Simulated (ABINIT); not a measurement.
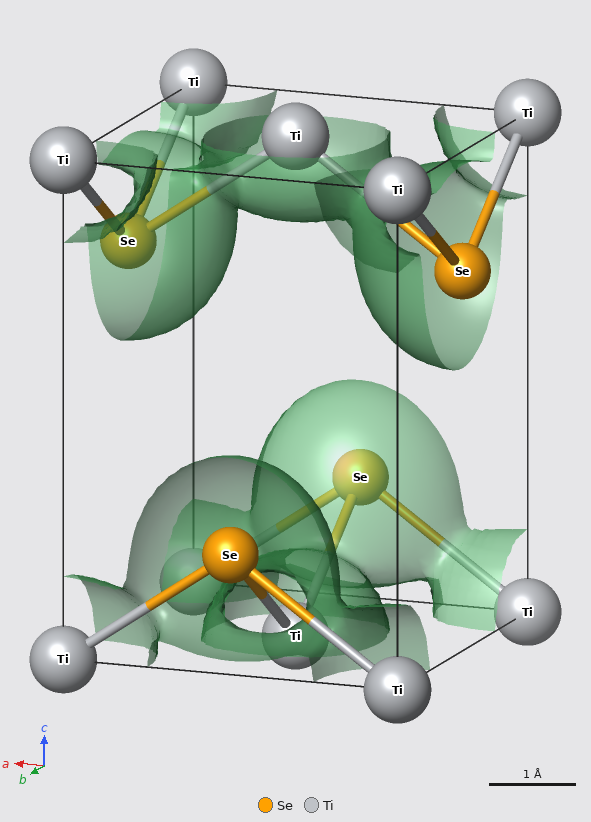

The picture shows: TiSe. Isosurface of the valence electron density at 0.3 e/Å³ (green), seen at an oblique angle. Sticks mark near contacts.

Space group P4/nmm; a cell that goes back to a database of computed crystals (as listed there, or changed since), not necessarily the ambient phase; not relaxed (largest force 0.3 eV/Å); computed pressure about −3 GPa in this cell.

Computed with ABINIT 10.8.3, Kohn-Sham DFT of a periodic cell, PBEsol, JTH PAW PBE v2.0.

Core electrons are frozen (PAW), and the valence fields are smoothed inside the atomic spheres.

```
Se Ti
1.0
     4.17836    0.00000    0.00000
     0.00000    4.17836    0.00000
     0.00000    0.00000    5.98442
Se Ti
2 2
Direct
  0.00000 0.50000 0.76056
  0.50000 0.00000 0.23944
  0.00000 0.00000 0.00000
  0.50000 0.50000 0.00000
```

How is the density connected at this value?

Answer. At this value the density is joined into sheets; it holds about 80 % of the electrons treated as valence. It bridges the sampled Ti–Se (2.53 Å) contacts, where the density stays above the isovalue. On the grid the lowest density along these lines, outside the cores, is 0.37 e/Å³ (Ti–Se, 2.53 Å).

The PBEsol band structure behind this (4 atoms in its input) took 2.3 min of wall time on one thread of Arm Neoverse V2. Command: `abinit run.abi > log 2>&1`. The host was shared with other jobs, which can slow a run.
